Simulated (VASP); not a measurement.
Charges calculation of HfTe2 (part 1 of 2)

- system: HfTe2 (P-3m1, 3 atoms in the cell)
- method: Kohn-Sham DFT of a periodic cell, BEEF-vdW, spin-orbit coupling, VASP PAW PBE potentials, recommended, no spin polarisation (VASP 6.6.1)

The structure derives from a Materials Project entry.

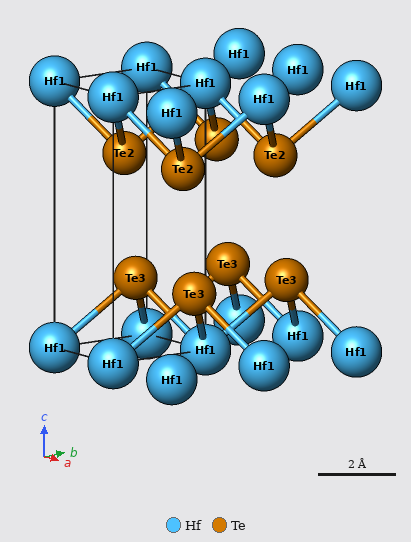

The structure (ball-and-stick view of the cell of the calculation, repeated 2 × 2 × 1, seen slightly off an axis; atoms are numbered from 1 in the order of the input).

### INCAR
```
SYSTEM = HfTe2
PREC = Accurate
ENCUT = 520
EDIFF = 1E-6
ISMEAR = 0
SIGMA = 0.005
LREAL = .False.
LASPH = .True.
NELM = 60
ALGO = Fast
ISIF = 2
LWAVE = .False.
LCHARG = .False.
MAGMOM = 0 0 0 0 0 0 0 0 0
LORBIT = 11
LSORBIT = .True.
GGA_COMPAT = .False.
LMAXMIX = 4
GGA = BF
LUSE_VDW = .True.
ZAB_VDW = -1.8867
NELECT = 21.9
```

### KPOINTS
```
Automatic mesh
0
Gamma
  6 6 3
  0 0 0
```

### POSCAR
```
HfTe2
1.0
    3.9924001523      0.0000000000      0.0000000000
   -1.9962000762      3.4575199540      0.0000000000
    0.0000000000      0.0000000000      7.0323627100
Hf Te
1 2
Direct
    0.0000000000      0.0000000000      0.0000000000
    0.6666666667      0.3333333333      0.7526993500
    0.3333333333      0.6666666667      0.2473006500
```

Hardware: 1 thread of Intel Xeon (Granite Rapids), 360 GiB of memory available, shared host.

Launched with:
```bash
cat potpaw_PBE.64/Hf_pv/POTCAR potpaw_PBE.64/Te/POTCAR > POTCAR
mpirun -np 1 vasp_ncl > vasp.out
```

### OSZICAR
```
N       E                     dE             d eps       ncg     rms          rms(c)
DAV:   1     0.108885656221E+03    0.10889E+03   -0.96460E+03  1140   0.121E+03
DAV:   2    -0.642847196251E+01   -0.11531E+03   -0.11132E+03  1304   0.248E+02
DAV:   3    -0.141195984215E+02   -0.76911E+01   -0.75977E+01  1268   0.528E+01
DAV:   4    -0.143244067563E+02   -0.20481E+00   -0.20427E+00  1484   0.942E+00
DAV:   5    -0.143284069559E+02   -0.40002E-02   -0.39993E-02  1388   0.121E+00    0.489E+01
RMM:   6    -0.134633158475E+02    0.86509E+00   -0.24755E+00  1247   0.706E+00    0.319E+01
RMM:   7    -0.134834954274E+02   -0.20180E-01   -0.11592E+00  1357   0.572E+00    0.179E+01
RMM:   8    -0.134924438254E+02   -0.89484E-02   -0.21267E-01  1342   0.273E+00    0.161E+00
RMM:   9    -0.134722440458E+02    0.20200E-01   -0.48179E-02  1209   0.124E+00    0.608E-01
RMM:  10    -0.134719086845E+02    0.33536E-03   -0.18211E-02  1230   0.785E-01    0.515E-01
RMM:  11    -0.134722592709E+02   -0.35059E-03   -0.36816E-03  1573   0.330E-01    0.281E-01
RMM:  12    -0.134722503844E+02    0.88865E-05   -0.54670E-04  1430   0.134E-01    0.848E-02
RMM:  13    -0.134723189336E+02   -0.68549E-04   -0.16859E-04  1338   0.947E-02    0.367E-02
RMM:  14    -0.134723253569E+02   -0.64233E-05   -0.53935E-05  1571   0.406E-02    0.966E-03
RMM:  15    -0.134723273835E+02   -0.20266E-05   -0.88911E-06  1443   0.176E-02    0.515E-03
RMM:  16    -0.134723285379E+02   -0.11544E-05   -0.27041E-06  1118   0.138E-02    0.399E-03
RMM:  17    -0.134723287723E+02   -0.23438E-06   -0.85384E-07   916   0.651E-03
   1 F= -.13472329E+02 E0= -.13472306E+02  d E =-.455289E-04  mag=     0.0000    -0.0000    -0.0000
```

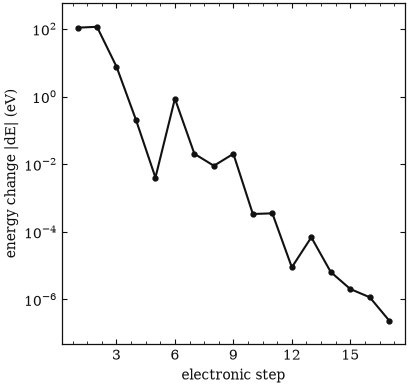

Convergence of the self-consistent field: energy change |dE| against the electronic step. It takes 17 electronic steps. The density is held fixed in the first few steps, and dE rises again when its update begins.

### Parts of OUTCAR
```
SYSTEM = HfTe2
   PREC = Accurate
   ENCUT = 520
   EDIFF = 1E-6
   ISMEAR = 0
   LREAL = .False.
   LASPH = .True.
   NELM = 60
   ISIF = 2
   LORBIT = 11
   LSORBIT = .True.
   GGA = BF
   NELECT = 21.9

 ion  position               nearest neighbor table
   1  0.000  0.000  0.000-   2 2.89   3 2.89   2 2.89   3 2.89   2 2.89   3 2.89
   2  0.667  0.333  0.753-   1 2.89   1 2.89   1 2.89
   3  0.333  0.667  0.247-   1 2.89   1 2.89   1 2.89

  LATTYP: Found a hexagonal cell.
 ALAT       =     3.9924001523
 C/A-ratio  =     1.7614373414

  Lattice vectors:

 A1 = (   3.9924001523,   0.0000000000,   0.0000000000)
 A2 = (  -1.9962000762,   3.4575199540,   0.0000000000)
 A3 = (   0.0000000000,   0.0000000000,   7.0323627100)

Analysis of symmetry for initial positions (statically):
=====================================================================
 Subroutine PRICEL returns:
 Original cell was already a primitive cell.

 Routine SETGRP: Setting up the symmetry group for a
 hexagonal supercell.

 Subroutine GETGRP returns: Found 12 space group operations
 (whereof 12 operations were pure point group operations)
 out of a pool of 24 trial point group operations.

The static configuration has the point symmetry D_3d.

Analysis of symmetry for dynamics (positions and initial velocities):
=====================================================================
 Subroutine PRICEL returns:
 Original cell was already a primitive cell.

 Routine SETGRP: Setting up the symmetry group for a
 hexagonal supercell.

 Subroutine GETGRP returns: Found 12 space group operations
 (whereof 12 operations were pure point group operations)
 out of a pool of 24 trial point group operations.

The dynamic configuration has the point symmetry D_3d.

Analysis of structural, dynamic, and magnetic symmetry:
=====================================================================
 Subroutine PRICEL returns:
 Original cell was already a primitive cell.

 Routine SETGRP: Setting up the symmetry group for a
 hexagonal supercell.

 Subroutine GETGRP returns: Found 12 space group operations
 (whereof 12 operations were pure point group operations)
 out of a pool of 24 trial point group operations.

The overall configuration has the point symmetry D_3d.

 Subroutine INISYM returns: Found 12 space group operations
 (whereof 12 operations are pure point group operations),
 and found     1 'primitive' translations

----------------------------------------------------------------------------------------

                                     Primitive cell

  volume of cell :      97.0734

  direct lattice vectors                    reciprocal lattice vectors
     3.992400152  0.000000000  0.000000000     0.250475895  0.144612325  0.000000000
    -1.996200076  3.457519954  0.000000000     0.000000000  0.289224650  0.000000000
     0.000000000  0.000000000  7.032362710     0.000000000  0.000000000  0.142199719

  length of vectors
     3.992400152  3.992400152  7.032362710     0.289224650  0.289224650  0.142199719

  position of ions in fractional coordinates (direct lattice)
     0.000000000  0.000000000  0.000000000
     0.666666667  0.333333333  0.752699350
     0.333333333  0.666666667  0.247300650

  ion indices of the primitive-cell ions
   primitive index   ion index
                 1           1
                 2           2
                 3           3

----------------------------------------------------------------------------------------

 KPOINTS: Automatic mesh

Automatic generation of k-mesh.
 Grid dimensions read from file:
 generate k-points for:    6    6    3

 Generating k-lattice:

  Cartesian coordinates                     Fractional coordinates (reciprocal lattice)
     0.041745982  0.024102054  0.000000000     0.166666667  0.000000000  0.000000000
     0.000000000  0.048204108  0.000000000     0.000000000  0.166666667  0.000000000
     0.000000000  0.000000000  0.047399906     0.000000000  0.000000000  0.333333333

  Length of vectors
     0.048204108  0.048204108  0.047399906

  Shift w.r.t. Gamma in fractional coordinates (k-lattice)
     0.000000000  0.000000000  0.000000000

 Subroutine IBZKPT returns following result:
 ===========================================

 Found     17 irreducible k-points:

 Following reciprocal coordinates:
            Coordinates               Weight
  0.000000  0.000000  0.000000      1.000000
  0.166667 -0.000000  0.000000      6.000000
  0.333333 -0.000000  0.000000      6.000000
  0.500000  0.000000  0.000000      3.000000
  0.166667  0.166667  0.000000      6.000000
  0.333333  0.166667  0.000000     12.000000
  0.333333  0.333333  0.000000      2.000000
  0.000000  0.000000  0.333333      2.000000
  0.166667 -0.000000  0.333333      6.000000
  0.000000  0.166667  0.333333      6.000000
  0.333333 -0.000000  0.333333      6.000000
  0.000000  0.333333  0.333333      6.000000
  0.500000  0.000000  0.333333      6.000000
  0.166667  0.166667  0.333333     12.000000
  0.333333  0.166667  0.333333     12.000000
 -0.166667  0.500000  0.333333     12.000000
  0.333333  0.333333  0.333333      4.000000
   k-points           NKPTS =     17   k-points in BZ     NKDIM =     17   number of bands    NBANDS=     30
   number of dos      NEDOS =    301   number of ions     NIONS =      3
   total plane-waves  NPLWV =  48600
   dimension x,y,z NGX =    30 NGY =   30 NGZ =   54
   dimension x,y,z NGXF=    60 NGYF=   60 NGZF=  108
   ions per type =               1   2
   NGX,Y,Z   is equivalent  to a cutoff of  12.49, 12.49, 12.77 a.u.
   NGXF,Y,Z  is equivalent  to a cutoff of  24.98, 24.98, 25.53 a.u.
 SYSTEM =  HfTe2
   PREC   = accura    normal or accurate (medium, high low for compatibility)
   ISTART =      0    job   : 0-new  1-cont  2-samecut
   ICHARG =      2    charge: 1-file 2-atom 10-const
   ISPIN  =      1    spin polarized calculation?
   LNONCOLLINEAR =      T non collinear calculations
   LSORBIT =      T    spin-orbit coupling
   LASPH  =      T    aspherical Exc in radial PAW
   ENCUT  =  520.0 eV  38.22 Ry    6.18 a.u.   7.42  7.42 13.08*2*pi/ulx,y,z
   NELM   =     60;   NELMIN=  2; NELMDL= -5     # of ELM steps
   EDIFF  = 0.1E-05   stopping-criterion for ELM
   LREAL  =      F    real-space projection
   EDIFFG = 0.1E-04   stopping-criterion for IOM
   NSW    =      0    number of steps for IOM
   IBRION =     -1    ionic relax: 0-MD 1-quasi-New 2-CG
   NFREE  =      0    steps in history (QN), initial steepest desc. (CG)
   ISIF   =      2    stress and relaxation
   ISYM   =      2    0-nonsym 1-usesym 2-fastsym
   POTIM  = 0.5000    time-step for ionic-motion
   TEBEG  =    0.0;   TEEND  =   0.0 temperature during run
   PSTRESS=    0.0 pullay stress
   NELECT =      21.9000    total number of electrons
   NUPDOWN=      -1.0000    fix difference up-down
   EMIN   =  10.00;   EMAX   =-10.00  energy-range for DOS
   EFERMI =   0.00;   METHOD = LEGACY
   ISMEAR =     0;   SIGMA  =   0.01  broadening in eV -4-tet -1-fermi 0-gaus
   EFERMI_NEDOS =   21; number of points for ismear=-14 and -15
   IALGO  =     68    algorithm
   IMIX   =      4    mixing-type and parameters
     AMIX     =   0.40;   BMIX     =  1.00
     AMIX_MAG =   1.60;   BMIX_MAG =  1.00
  volume/ion in A,a.u.               =      32.36       218.36
  Fermi-wavevector in a.u.,A,eV,Ry     =   0.996605  1.883310 13.513587  0.993221
  Thomas-Fermi vector in A             =   2.128704
   LORBIT       =     11    0 simple, 1 ext, 2 COOP (PROOUT), +10 PAW based schemes
   GGA     = BF    functional components
   LHFCALC =     F    Hartree Fock is set to
   AEXX    =    0.0000 exact exchange contribution
   IVDW_NL    =     1    kernel type
   BPARAM     = 6.3000
   IVDW    =     0    specifies the selected vdW correction
   LEPSILON=     F    determine dielectric tensor
   LRPA    =     F    only Hartree local field effects (RPA)
 RMM-DIIS sequential band-by-band and
 Gauss-broadening in eV      SIGMA  =   0.01
  energy-cutoff  :      520.00
  volume of cell :       97.07
 maximum number of plane-waves:      5274
 NGX is ok and might be reduce to    30
   NGX = 15   NGY = 15   NGZ = 27

 number of electron      22.0000000 magnetization       0.0000000      0.0000000      0.0000000

 number of electron      21.9000004 magnetization       0.0000000     -0.0000000     -0.0000000

 number of electron      21.9000004 magnetization      -0.0000000      0.0000000      0.0000000

 Free energy of the ion-electron system (eV)
  ---------------------------------------------------
  ext. energy  EPLUGINS =         0.00000000
  ---------------------------------------------------
  free energy    TOTEN  =       -13.47232877 eV

  energy without entropy =      -13.47228324  energy(sigma->0) =      -13.47230601

 E-fermi :   4.5277     XC(G=0):  -9.2261     alpha+bet :-10.1248

 val. band max:        4.4561006516   @ k =   0.1667  -0.0000   0.0000
 cond. band min:       4.5295944005   @ k =   0.0000   0.0000   0.3333
 fundamental gap:      0.0734937489
 Fermi energy:         4.5277403655

 k-point     1 :       0.0000    0.0000    0.0000
  band No.  band energies     occupation
      1     -32.1403      1.00000
      2     -32.1403      1.00000
      3     -25.1238      1.00000
      4     -25.1238      1.00000
      5     -25.1043      1.00000
      6     -25.1043      1.00000
      7      -7.4137      1.00000
      8      -7.4137      1.00000
      9      -6.1459      1.00000
     10      -6.1459      1.00000
     11      -0.2884      1.00000
     12      -0.2884      1.00000
     13       2.2617      1.00000
     14       2.2617      1.00000
     15       2.5039      1.00000
     16       2.5039      1.00000
     17       3.9510      1.00000
     18       3.9510      1.00000
     19       4.9549      0.00000
     20       4.9549      0.00000
     21       5.2549      0.00000
     22       5.2549      0.00000
     23       5.2974      0.00000
     24       5.2974      0.00000
     25       5.4712      0.00000
     26       5.4712      0.00000
     27       5.6497      0.00000
     28       5.6497      0.00000
     29       8.5929      0.00000
     30       8.7859      0.00000
```
